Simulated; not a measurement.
CsI, space group Pmmn:1 (No. 59), a = 5.525 Å, b = 7.833 Å, c = 5.491 Å, α = 90.00°, β = 90.00°, γ = 90.00°

```csv
site,Wyckoff,x,y,z
Cs,2a,0.5000,0.5000,0.2418
I,2b,0.5000,0.0000,0.2623
```

The structure is a calculation's input; it may be strained or unrelaxed.

Q: Describe the coordination of Cs.

A: CsI6: an essentially ideal octahedron (coordination number 6, S = 0.03; next best trigonal prism, S = 15.9). Bonds: 2 × Cs–I 3.88 Å, 2 × Cs–I 3.91 Å and 2 × Cs–I 3.92 Å. The next neighbour, not counted, lies at 5.48 Å.

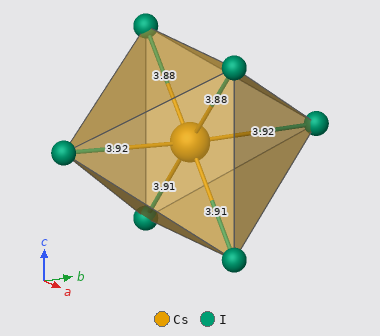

The polyhedron about Cs. Continuous shape measures are computed against ideal polyhedra (0 is ideal; above about 3 the distortion is strong).

Cost: the PBEsol single point behind this (16 atoms in its input) took 4.2 s of wall time on 4 threads of AMD EPYC 7R43 (Zen 3). The host was shared with other jobs. The program was a development build.
